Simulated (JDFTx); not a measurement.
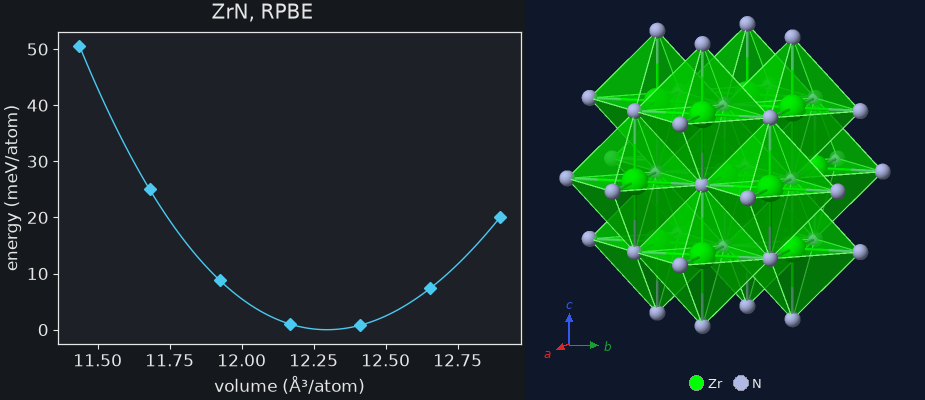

The plot gives the computed energy against volume for ZrN, space group Fm-3m (No. 225). The conventional cell is drawn beside the plot.

Cell as given: a = 3.253 Å, b = 3.253 Å, c = 3.253 Å, α = 60.00°, β = 60.00°, γ = 60.00°; 2 atoms.

Computed with JDFTx 1.7.0 (patched build): plane-wave DFT, no spin polarisation; energies at scaled volumes of the given cell, shape and fractions fixed, counted from the fit's minimum, third-order Birch-Murnaghan fit. Level: RPBE.

k mesh 10×10×10; occupations Fermi–Dirac; smearing width 0.05 eV; potentials PseudoDojo SR PBE 0.5 standard; wave cutoff 1143 eV; density cutoff 9143 eV.

How stiff is the solid, and where is its volume at rest?

A third-order Birch–Murnaghan fit gives V0 = 12.30 Å³/atom, B0 = 238 GPa and B′ = 4.3.
